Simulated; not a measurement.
A series of calculations on TiO₂

### Relaxation

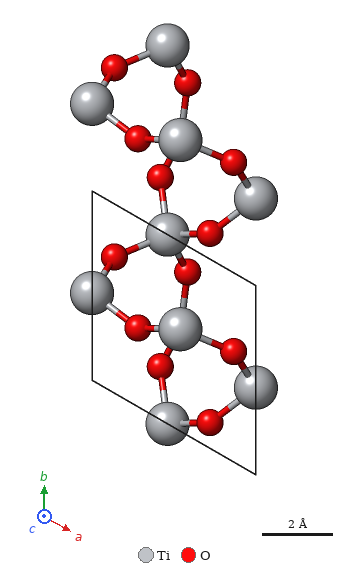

Starting structure of solid TiO2 (set up in P3_121). A ball-and-stick model of the cell of the calculation, repeated 1 × 2 × 1 with one cell outlined, seen along the c axis.

Case: volume × 0.94, shape and atoms relaxed.

All numbers below come from DFT r2SCAN, scalar-relativistic, plane waves, PAW.

The input:
```yaml
crystal:
  lattice:
    - [5.4509029467, 0.0, 0.0]
    - [-2.7254514734, 4.7206204254, 0.0]
    - [0.0, 0.0, 5.9311623622]
  atoms:
    - { symbol: Ti, position: [0.460868837, 0.0, 0.3333333333] }
    - { symbol: Ti, position: [0.0, 0.460868837, 0.6666666667] }
    - { symbol: Ti, position: [0.539131163, 0.539131163, 0.0] }
    - { symbol: O, position: [0.4164337386, 0.2802358776, 0.220764738] }
    - { symbol: O, position: [0.7197641224, 0.136197861, 0.5540980713] }
    - { symbol: O, position: [0.863802139, 0.5835662614, 0.8874314047] }
    - { symbol: O, position: [0.2802358776, 0.4164337386, 0.779235262] }
    - { symbol: O, position: [0.136197861, 0.7197641224, 0.4459019287] }
    - { symbol: O, position: [0.5835662614, 0.863802139, 0.1125685953] }
basis:
  ecutwfc: 500
kpoints:
  mp_grid: { grid: [6, 6, 4] }
hamiltonian:
  xc: r2scan
scf:
  occupations: { method: gaussian, width: 0.02 }
output:
  forces: true
  stress: true
  eigenvalues: true
relax:
  adjacent_minimum: "off"
  f_tol: 0.01
  max_steps: 30
  cell: { stress_tol: 0.1, fix: [volume] }
```

Run as
```bash
dft run input.yaml --threads 2 --pin off --max-ram 5120MiB --backend cpu --events-out ev --progress --plain --runs-dir out
```

Question: Predict the outcome.

Answer: The largest moves, 0.064 Å, are those of O4, O5, O6, O7, O8 and O9. O4 goes along [−1 3 2]. Largest moves by element: O 0.064 Å, Ti 0.029 Å. The lattice vectors keep their values. Some distances before and after: Ti1–O4 1.791 → 1.809 Å. Bond angles that change, for instance: Ti1–O4–Ti3 142.0° → 139.2°. The space group stays P3_121 (No. 152). Over 3 accepted moves (4 points after the start) the energy falls by 7.0 meV per atom. The largest force component goes from 0.31 to 0.0014 eV/Å. The pressure goes from 4.77 to 0.54 GPa. At 1 point the geometry stayed and the basis and grid were re-selected for the new cell (energy shift of less than 0.05 meV per atom at most each time).

The end point in the same view:

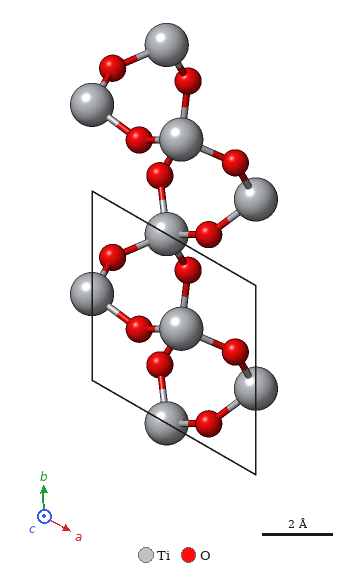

### Relaxation

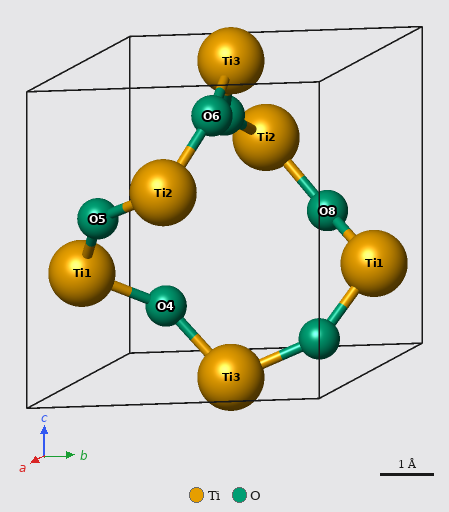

Starting structure of a crystal of TiO2 (set up in P3_121). Style: ball-and-stick. Shown: the cell of the calculation, slightly off an axis.

Case: volume × 1.03, shape and atoms relaxed.

The calculation used an electronic-structure code, DFT r2SCAN, scalar-relativistic, plane waves, PAW.

Input
```yaml
crystal:
  lattice:
    - [5.6170607479, 0.0, 0.0]
    - [-2.808530374, 4.8645173023, 0.0]
    - [0.0, 0.0, 6.1202313807]
  atoms:
    - { symbol: Ti, position: [0.4661652244, 0.0, 0.3333333333] }
    - { symbol: Ti, position: [0.0, 0.4661652244, 0.6666666667] }
    - { symbol: Ti, position: [0.5338347756, 0.5338347756, 0.0] }
    - { symbol: O, position: [0.4189423371, 0.2717377162, 0.2136010214] }
    - { symbol: O, position: [0.7282622838, 0.1472046209, 0.5469343547] }
    - { symbol: O, position: [0.8527953791, 0.5810576629, 0.880267688] }
    - { symbol: O, position: [0.2717377162, 0.4189423371, 0.7863989786] }
    - { symbol: O, position: [0.1472046209, 0.7282622838, 0.4530656453] }
    - { symbol: O, position: [0.5810576629, 0.8527953791, 0.119732312] }
basis:
  ecutwfc: 500
kpoints:
  mp_grid: { grid: [6, 6, 4] }
hamiltonian:
  xc: r2scan
scf:
  occupations: { method: gaussian, width: 0.02 }
output:
  forces: true
  stress: true
  eigenvalues: true
relax:
  adjacent_minimum: "off"
  f_tol: 0.01
  max_steps: 30
  cell: { stress_tol: 0.1, fix: [volume] }
```

Run as
```bash
dft run input.yaml --threads 2 --pin off --max-ram 5120MiB --backend cpu --events-out ev --progress --plain --runs-dir out
```

> Where does the relaxation end?

Over 4 accepted moves (5 points after the start) the energy falls by 5.8 meV per atom. Largest force component: 0.25 eV/Å at the start, 0.00052 eV/Å at the end. The pressure goes from −3.63 to −0.22 GPa. The SCF was repeated once at an unchanged geometry on a basis and grid sized afresh for the cell, which shifted the energy by less than 0.05 meV per atom at most. The largest moves relative to the cell, 0.079 Å, are those of O4, O5, O6, O7, O8 and O9. O9 goes roughly along [−1 −3 2]. Largest moves by element: O 0.079 Å, Ti 0.034 Å. The drawn cell changes at constant volume: a = b 5.617 → 5.614 Å (−0.1 %), c 6.120 → 6.127 Å (+0.1 %). Among the contacts that change: Ti1–O4 1.828 → 1.811 Å. Among the angles between lasting bonds that change: Ti1–O4–Ti3 145.0° → 148.1°. The space group stays P3_121 (No. 152).

The end point in the same view:

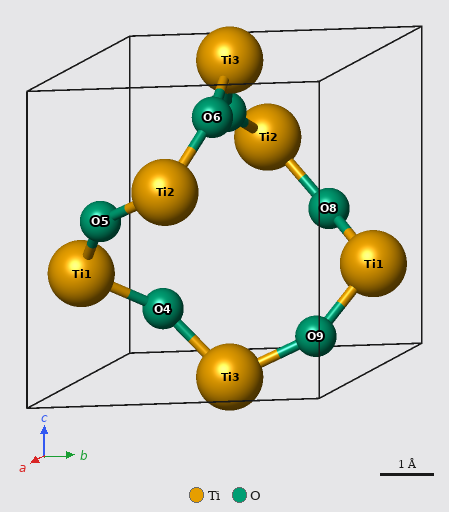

### A change

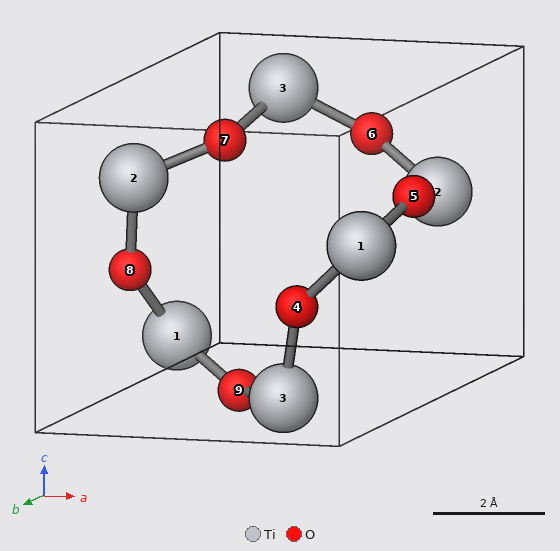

Reference structure: solid TiO2 (set up in P3_121). The picture is a ball-and-stick view of the cell of the calculation, seen from a free direction.

The calculation used DFT r2SCAN, scalar-relativistic, plane waves, PAW. (plane-wave cutoff 500 eV; k-point mesh 6 × 6 × 4; occupations gaussian; smearing width 0.02 eV; no spin polarisation)

Now this is done to it. The volume is changed by +3.0 %. The cell's shape and the atoms are relaxed at that volume.

Q: Predict the response.

A: The energy changes by less than 1 meV per atom. The pressure goes from 0.0 to −0.2 GPa. The volume changes by +3.0 %, with a = b 5.562 → 5.614 Å (+0.9 %), c 6.060 → 6.127 Å (+1.1 %). The largest moves relative to the cell, 0.079 Å, are those of O4, O5, O6, O7, O8 and O9. O6 goes roughly along [−3 −1 −2]. By element the largest moves are O 0.079 Å, Ti 0.034 Å. The space group stays P3_121 (No. 152).

Wall-clock times with 9 atoms in the input: r2SCAN fixed-volume relaxation (2 runs), 2 to 3 min each; r2SCAN single point, 4.6 min. They ran on 2 threads of Intel Xeon at 2.5 GHz (Skylake/Cascade Lake). Each time covers all that its run computed. The hosts were shared, and the program was a development build.
